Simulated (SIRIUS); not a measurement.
# NbB2 (P1) in SIRIUS: single point with PBEsol

Aim: the single point of NbB2 with PBEsol.

Everything below comes from runs of SIRIUS 7.12.0. Logs are shortened: lines on timing, memory, paths and dates and some standing lists are left out, and cuts for length are marked. The log counts tension as positive stress, the text compression.

## 1. The cell of the first run

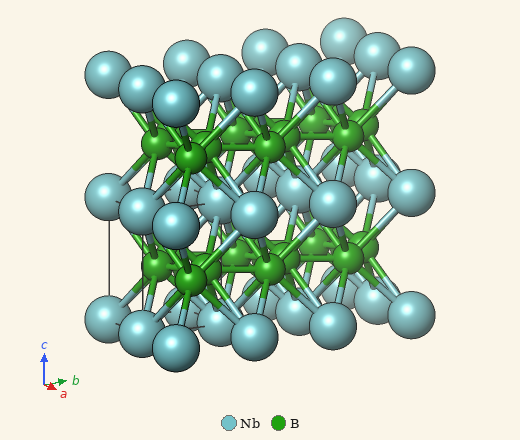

The structure, seen slightly off an axis (niobium teal, boron green).

## 2. Single point, PBEsol (atoms moved at random)

sirius.json

```json
{
  "control": {
    "processing_unit": "cpu",
    "std_evp_solver_name": "lapack",
    "gen_evp_solver_name": "lapack",
    "verbosity": 2,
    "print_forces": true,
    "ortho_rf": true,
    "use_second_variation": true,
    "rmt_max": 3.0,
    "num_bands_to_print": 24,
    "save_wf": true
  },
  "parameters": {
    "electronic_structure_method": "full_potential_lapwlo",
    "xc_functionals": ["XC_GGA_X_PBE_SOL", "XC_GGA_C_PBE_SOL"],
    "core_relativity": "dirac",
    "valence_relativity": "iora",
    "num_fv_states": 27,
    "smearing": "fermi_dirac",
    "smearing_width": 0.0018374661,
    "pw_cutoff": 22,
    "gk_cutoff": 4.14,
    "lmax_apw": 11,
    "lmax_rho": 8,
    "lmax_pot": 8,
    "num_mag_dims": 0,
    "auto_rmt": 0,
    "ngridk": [10, 10, 8],
    "shiftk": [0, 0, 0],
    "num_dft_iter": 80,
    "energy_tol": 1e-07,
    "density_tol": 1e-05,
    "use_symmetry": true
  },
  "settings": {"tol_ne": 1e-10},
  "iterative_solver": {"type": "exact"},
  "mixer": {"type": "anderson", "beta": 0.5, "max_history": 8},
  "unit_cell": {
    "lattice_vectors": [[5.8316948206, 0.0, 0.0], [-2.9158474103, 5.0503958618, 0.0], [0.0, 0.0, 6.247434568]],
    "atom_types": ["B", "Nb"],
    "atom_files": {"B": "B.json", "Nb": "Nb.json"},
    "atoms": {
      "B": [[0.660358, 0.330092, 0.494811], [0.340396, 0.655526, 0.518055]],
      "Nb": [[-0.001893, -0.005831, 0.010435]]
    }
  }
}
```

B.json

```json
{
  "name": "boron",
  "symbol": "B",
  "number": 5,
  "mass": 10.811,
  "rmin": 1e-06,
  "rmt": 1.57,
  "nrmt": 800,
  "rinf": 17.81,
  "core": "",
  "valence": [
    {"basis": [{"enu": 0.33, "dme": 0, "n": 0, "auto": 0}, {"enu": 0.33, "dme": 1, "n": 0, "auto": 0}]},
    {"l": 0, "n": 1, "basis": [{"enu": 0.3759, "dme": 0, "n": 0, "auto": 0}]},
    {"l": 1, "n": 2, "basis": [{"enu": 0.43, "dme": 0, "n": 0, "auto": 0}]},
    {"l": 2, "n": 3, "basis": [{"enu": 0.43, "dme": 0, "n": 0, "auto": 0}]},
    {"l": 3, "n": 4, "basis": [{"enu": 0.43, "dme": 0, "n": 0, "auto": 0}]}
  ],
  "lo": [
    {
      "l": 0,
      "basis": [{"enu": 0.3759, "dme": 0, "n": 0, "auto": 0}, {"enu": 0.3759, "dme": 1, "n": 0, "auto": 0}]
    },
    {
      "l": 0,
      "basis": [{"enu": 0.3759, "dme": 1, "n": 0, "auto": 0}, {"enu": 0.3759, "dme": 2, "n": 0, "auto": 0}]
    },
    {
      "l": 0,
      "basis": [{"enu": -5.9964, "dme": 0, "n": 1, "auto": 1}, {"enu": -5.9964, "dme": 1, "n": 1, "auto": 1}]
    },
    {
      "l": 0,
      "basis": [{"enu": 0.3759, "dme": 0, "n": 0, "auto": 0}, {"enu": 5.2443, "dme": 0, "n": 0, "auto": 0}]
    },
    {"l": 1, "basis": [{"enu": 0.43, "dme": 0, "n": 0, "auto": 0}, {"enu": 0.43, "dme": 1, "n": 0, "auto": 0}]},
    {"l": 1, "basis": [{"enu": 0.43, "dme": 1, "n": 0, "auto": 0}, {"enu": 0.43, "dme": 2, "n": 0, "auto": 0}]},
    {"l": 1, "basis": [{"enu": 0.43, "dme": 0, "n": 0, "auto": 0}, {"enu": 6.0286, "dme": 0, "n": 0, "auto": 0}]},
    {"l": 2, "basis": [{"enu": 0.43, "dme": 0, "n": 0, "auto": 0}, {"enu": 0.43, "dme": 1, "n": 0, "auto": 0}]},
    {"l": 2, "basis": [{"enu": 0.43, "dme": 1, "n": 0, "auto": 0}, {"enu": 0.43, "dme": 2, "n": 0, "auto": 0}]},
    {"l": 2, "basis": [{"enu": 0.43, "dme": 0, "n": 0, "auto": 0}, {"enu": 6.7589, "dme": 0, "n": 0, "auto": 0}]},
    {"l": 3, "basis": [{"enu": 0.43, "dme": 0, "n": 0, "auto": 0}, {"enu": 0.43, "dme": 1, "n": 0, "auto": 0}]}
  ],
  "free_atom": [... radial grid and density of the free atom, the start of the SCF ...]
}
```

Nb.json

```json
{
  "name": "niobium",
  "symbol": "Nb",
  "number": 41,
  "mass": 92.90638,
  "rmin": 1e-06,
  "rmt": 2.29,
  "nrmt": 800,
  "rinf": 17.91,
  "core": "1s2s2p3s3p",
  "valence": [
    {"basis": [{"enu": 0.33, "dme": 0, "n": 0, "auto": 0}, {"enu": 0.33, "dme": 1, "n": 0, "auto": 0}]},
    {"l": 0, "n": 1, "basis": [{"enu": 0.43, "dme": 0, "n": 0, "auto": 0}]},
    {"l": 1, "n": 2, "basis": [{"enu": 0.43, "dme": 0, "n": 0, "auto": 0}]},
    {"l": 2, "n": 3, "basis": [{"enu": 0.43, "dme": 0, "n": 0, "auto": 0}]},
    {"l": 3, "n": 4, "basis": [{"enu": 0.43, "dme": 0, "n": 0, "auto": 0}]}
  ],
  "lo": [
    {"l": 0, "basis": [{"enu": 0.43, "dme": 0, "n": 0, "auto": 0}, {"enu": 0.43, "dme": 1, "n": 0, "auto": 0}]},
    {
      "l": 0,
      "basis": [{"enu": -1.5946, "dme": 0, "n": 4, "auto": 1}, {"enu": -1.5946, "dme": 1, "n": 4, "auto": 1}]
    },
    {
      "l": 0,
      "basis": [{"enu": -1.5946, "dme": 1, "n": 4, "auto": 1}, {"enu": 0.43, "dme": 0, "n": 0, "auto": 0}]
    },
    {"l": 0, "basis": [{"enu": 0.43, "dme": 0, "n": 0, "auto": 0}, {"enu": 3.481, "dme": 0, "n": 0, "auto": 0}]},
    {"l": 1, "basis": [{"enu": 0.43, "dme": 0, "n": 0, "auto": 0}, {"enu": 0.43, "dme": 1, "n": 0, "auto": 0}]},
    {
      "l": 1,
      "basis": [{"enu": -0.7222, "dme": 0, "n": 4, "auto": 1}, {"enu": -0.7222, "dme": 1, "n": 4, "auto": 1}]
    },
    {
      "l": 1,
      "basis": [{"enu": -0.7222, "dme": 1, "n": 4, "auto": 1}, {"enu": 0.43, "dme": 0, "n": 0, "auto": 0}]
    },
    {"l": 1, "basis": [{"enu": 0.43, "dme": 0, "n": 0, "auto": 0}, {"enu": 3.9387, "dme": 0, "n": 0, "auto": 0}]},
    {"l": 2, "basis": [{"enu": 0.43, "dme": 0, "n": 0, "auto": 0}, {"enu": 0.43, "dme": 1, "n": 0, "auto": 0}]},
    {"l": 2, "basis": [{"enu": 0.43, "dme": 1, "n": 0, "auto": 0}, {"enu": 0.43, "dme": 2, "n": 0, "auto": 0}]},
    {
      "l": 2,
      "basis": [{"enu": -6.6769, "dme": 0, "n": 3, "auto": 1}, {"enu": -6.6769, "dme": 1, "n": 3, "auto": 1}]
    },
    {"l": 2, "basis": [{"enu": 0.43, "dme": 0, "n": 0, "auto": 0}, {"enu": 3.4048, "dme": 0, "n": 0, "auto": 0}]},
    {"l": 3, "basis": [{"enu": 0.43, "dme": 0, "n": 0, "auto": 0}, {"enu": 0.43, "dme": 1, "n": 0, "auto": 0}]},
    {"l": 3, "basis": [{"enu": 0.43, "dme": 0, "n": 0, "auto": 0}, {"enu": 3.748, "dme": 0, "n": 0, "auto": 0}]}
  ],
  "free_atom": [... radial grid and density of the free atom, the start of the SCF ...]
}
```

sirius_start.json

```json
{
  "control": {
    "processing_unit": "cpu",
    "std_evp_solver_name": "lapack",
    "gen_evp_solver_name": "lapack",
    "verbosity": 1,
    "print_forces": false,
    "ortho_rf": true,
    "use_second_variation": true,
    "rmt_max": 3.0,
    "num_bands_to_print": 24,
    "save_wf": false
  },
  "parameters": {
    "electronic_structure_method": "full_potential_lapwlo",
    "xc_functionals": ["XC_LDA_X", "XC_LDA_C_PW"],
    "core_relativity": "dirac",
    "valence_relativity": "iora",
    "num_fv_states": 27,
    "smearing": "fermi_dirac",
    "smearing_width": 0.0055123983,
    "pw_cutoff": 22,
    "gk_cutoff": 3.31,
    "lmax_apw": 11,
    "lmax_rho": 8,
    "lmax_pot": 8,
    "num_mag_dims": 0,
    "auto_rmt": 0,
    "ngridk": [4, 4, 3],
    "shiftk": [0, 0, 0],
    "num_dft_iter": 30,
    "energy_tol": 0.01,
    "density_tol": 0.05,
    "use_symmetry": true
  },
  "settings": {"tol_ne": 1e-10},
  "iterative_solver": {"type": "exact"},
  "mixer": {"type": "anderson", "beta": 0.5, "max_history": 8},
  "unit_cell": {
    "lattice_vectors": [[5.8316948206, 0.0, 0.0], [-2.9158474103, 5.0503958618, 0.0], [0.0, 0.0, 6.247434568]],
    "atom_types": ["B", "Nb"],
    "atom_files": {"B": "B.json", "Nb": "Nb.json"},
    "atoms": {
      "B": [[0.660358, 0.330092, 0.494811], [0.340396, 0.655526, 0.518055]],
      "Nb": [[-0.001893, -0.005831, 0.010435]]
    }
  }
}
```

Potentials or basis: all-electron FP-LAPW, apw+lo standard.

Launch:

```console
$ OMP_NUM_THREADS=1 sirius.scf --input=sirius_start.json --output=start.json
$ OMP_NUM_THREADS=1 sirius.scf --input=sirius.json --output=output.json --task=1
```

Standard output:

```text
[info] SIRIUS version : 7.12.0
[info] number of MPI ranks           : 1
[info] MPI grid                      : 1 1
[info] maximum number of OMP threads : 1
[fft] FFT context for density and potential
[fft] =====================================
[fft]   plane wave cutoff                     : 22
[fft]   grid size                             : 45 45 48   total : 97200
[fft]   grid limits                           : -22 22   -22 22   -23 24
[fft]   number of G-vectors within the cutoff : 33109
[fft]   number of G-shells                    : 1683
[fft] FFT context for coarse grid
[fft] =====================================
[fft]   plane wave cutoff                     : 8.28
[fft]   grid size                             : 18 18 20   total : 6480
[fft]   grid limits                           : -8 9   -8 9   -9 10
[fft]   number of G-vectors within the cutoff : 1751
[fft]   number of G-shells                    : 120
[unit cell] lattice vectors
[unit cell]   a1 :       5.8316948206      0.0000000000      0.0000000000
[unit cell]   a2 :      -2.9158474103      5.0503958618      0.0000000000
[unit cell]   a3 :       0.0000000000      0.0000000000      6.2474345680
[unit cell] reciprocal lattice vectors
[unit cell]   b1 :       1.0774201155      0.6220487937     -0.0000000000
[unit cell]   b2 :       0.0000000000      1.2440975874      0.0000000000
[unit cell]   b3 :       0.0000000000     -0.0000000000      1.0057224672
[unit cell] unit cell volume :       184.00173814 [a.u.^3]
[unit cell] 1/sqrt(omega)    :         0.07372063
[unit cell] MT volume        :        82.72347528 (44.96%)
[unit cell] IT volume        :       101.27826286 (55.04%)
[unit cell] number of atom types : 2
[unit cell] type id : 0 symbol :  B mt_radius :   1.570000 num_atoms : 2
[unit cell] type id : 1 symbol : Nb mt_radius :   2.290000 num_atoms : 1
[unit cell] total number of atoms : 3
[unit cell] number of symmetry classes : 3
[unit cell] atom id  type id  class id             position                      vector_field
[unit cell] ------------------------------------------------------------------------------------------
[unit cell]      0        0        0      0.66036   0.33009   0.49481      0.00000   0.00000   0.00000
[unit cell]      1        0        1      0.34040   0.65553   0.51806      0.00000   0.00000   0.00000
[unit cell]      2        1        2     -0.00189  -0.00583   0.01043      0.00000   0.00000   0.00000
[unit cell] atom id         position (Cartesian, a.u.)
[unit cell] ---------------------------------------------
[... 730 lines left out ...]
[generate_core_charge_density] atom class : 0
[generate_core_charge_density] atom class : 1
[generate_core_charge_density] atom class : 2
[generate_core_charge_density]   n,l,k : 1 0 1  energy :        -689.83733530
[generate_core_charge_density]   n,l,k : 2 0 1  energy :         -95.95055861
[generate_core_charge_density]   n,l,k : 2 1 1  energy :         -88.02171718
[generate_core_charge_density]   n,l,k : 2 1 2  energy :         -84.50513532
[generate_core_charge_density]   n,l,k : 3 0 1  energy :         -15.47873418
[generate_core_charge_density]   n,l,k : 3 1 1  energy :         -12.49406842
[generate_core_charge_density]   n,l,k : 3 1 2  energy :         -11.92407169
[find] Total energy                   :   -3867.92722674 (Ha),   -7735.85445348 (Ry)
[find] iteration : 1, RMS (target) : 7.9454e-02 (1.0000e-05) , energy difference (target) : 2.6841e-05 (1.0000e-07)
[... 20 lines left out ...]
[find] valence_eval_sum               :     -92.54463781
[find] core_eval_sum                  :   -2189.10119073
[find] kinetic energy                 :    4000.55330171
[find] enuc                           :   -4684.41742163
[find] <rho|V^{XC}>                   :    -164.04069424
[find] <rho|E^{XC}>                   :    -124.98391913
[find] <mag|B^{XC}>                   :       0.00000000
[find] <rho|V^{H}>                    :   -6118.15843602
[find] smearing (-TS)                 :      -0.00031275
[find] SCF correction                 :       0.00003129
[find] Total energy                   :   -3867.92722577 (Ha),   -7735.85445154 (Ry)
[find] Free energy (E-TS)             :   -3867.92753852 (Ha),   -7735.85507703 (Ry)
[find] band gap (eV)                  :       0.00000000
[find] Efermi                         :       0.53193022
[find] iteration : 6, RMS (target) : 5.3365e-06 (1.0000e-05) , energy difference (target) : 9.5329e-08 (1.0000e-07)
[find] converged after 7 SCF iterations!
[find] Charges and magnetic moments
[find] --------------------------------------------------------------------------------
[find] atom      charge    core leakage
[find] --------------------------------------------------------------------------------
[find]    0    3.536604    0.000000e+00
[find]    1    3.536020    0.000000e+00
[find]    2   38.497752    1.669549e-07
[find] total core leakage    : 1.66954931e-07
[find] interstitial charge   : 5.429622
[find] total charge          : 50.999999
[find] Energy
[find] --------------------------------------------------------------------------------
[find] valence_eval_sum               :     -92.54463781
[find] core_eval_sum                  :   -2189.10119073
[find] kinetic energy                 :    4000.55330171
[find] enuc                           :   -4684.41742163
[find] <rho|V^{XC}>                   :    -164.04069424
[find] <rho|E^{XC}>                   :    -124.98391913
[find] <mag|B^{XC}>                   :       0.00000000
[find] <rho|V^{H}>                    :   -6118.15843602
[find] smearing (-TS)                 :      -0.00031275
[find] SCF correction                 :       0.00003129
[find] Total energy                   :   -3867.92722577 (Ha),   -7735.85445154 (Ry)
[find] Free energy (E-TS)             :   -3867.92753852 (Ha),   -7735.85507703 (Ry)
[find] band gap (eV)                  :       0.00000000
[find] Efermi                         :       0.53193022
[ground_state]
[ground_state] ==== total Forces in Ha/bohr =====
[ground_state] atom:    0, force:       0.0132682     -0.0058337      0.0108671
[ground_state] atom:    1, force:      -0.0152896      0.0066007     -0.0069246
[ground_state] atom:    2, force:       0.0020234     -0.0007679     -0.0039481
[ground_state] ==== contribution from density =====
[ground_state] atom:    0, force:       0.0190003     -0.0081699     -0.0045043
[ground_state] atom:    1, force:      -0.0200664      0.0085385      0.0094586
[ground_state] atom:    2, force:      -0.0101827      0.0039459      0.0113162
[ground_state] ==== contribution from Hartree potential =====
[ground_state] atom:    0, force:       0.0128427     -0.0056559      0.0102928
[ground_state] atom:    1, force:      -0.0147772      0.0063883     -0.0065256
[ground_state] atom:    2, force:       0.0121527     -0.0046469     -0.0180750
[ground_state] ==== contribution from IBS =====
[ground_state] atom:    0, force:      -0.0185748      0.0079921      0.0050786
[ground_state] atom:    1, force:       0.0195541     -0.0083261     -0.0098576
[ground_state] atom:    2, force:       0.0000534     -0.0000669      0.0028107
```

Run time: 7.7 min. Hardware: 1 thread of Arm Neoverse V1, shared host; peak memory 1.8 GiB.

What came out:

```
Free energy                                       : -105251.6702 eV
Largest force                                     : 0.932 eV/Å
Band gap on the k mesh                            : none (metal or under the smearing width)
All electrons inside the program's atomic spheres : Nb 38.50; B 3.54 (radii B 1.57, Nb 2.29 bohr)
```

Forces on the atoms (eV/Å):
```
Nb   0.104 -0.039 -0.203
B    0.682 -0.300  0.559
B   -0.786  0.339 -0.356
```

Levels at points of the mesh, in eV from the Fermi level:
| k point | band 13 | band 14 | band 15 | band 16 | band 17 | band 18 | band 19 | band 20 |
| --- | --- | --- | --- | --- | --- | --- | --- | --- |
| (0.00, 0.00, 0.00) | -4.55 | -4.37 | -4.14 | -3.14 | 1.23 | 1.33 | 3.01 | 3.42 |
| (0.50, 0.00, 0.00) | -9.84 | -5.40 | -4.53 | -4.31 | 0.35 | 1.93 | 2.66 | 3.28 |
| (0.00, 0.50, 0.00) | -9.83 | -5.36 | -4.53 | -4.26 | 0.34 | 1.85 | 2.66 | 3.27 |
| (0.50, 0.50, 0.00) | -9.70 | -5.15 | -4.46 | -4.10 | 0.29 | 1.40 | 2.63 | 3.21 |
| (0.00, 0.00, 0.50) | -8.66 | -2.31 | -2.00 | -1.59 | -1.58 | -1.18 | -1.13 | 0.64 |
| (0.50, 0.00, 0.50) | -8.05 | -6.31 | -5.80 | -3.48 | 2.20 | 3.03 | 3.53 | 5.00 |
| (0.00, 0.50, 0.50) | -8.10 | -6.30 | -5.83 | -3.44 | 2.19 | 3.03 | 3.54 | 5.02 |
| (0.50, 0.50, 0.50) | -8.39 | -6.25 | -6.01 | -3.24 | 2.14 | 3.03 | 3.71 | 5.13 |

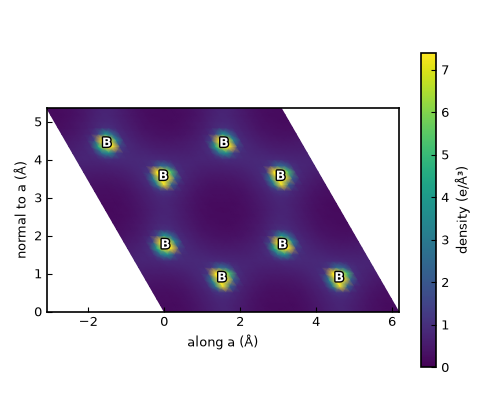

Electron density as the program wrote it (all-electron density) in the ab plane at z = 0.495 (fractional), which holds B.
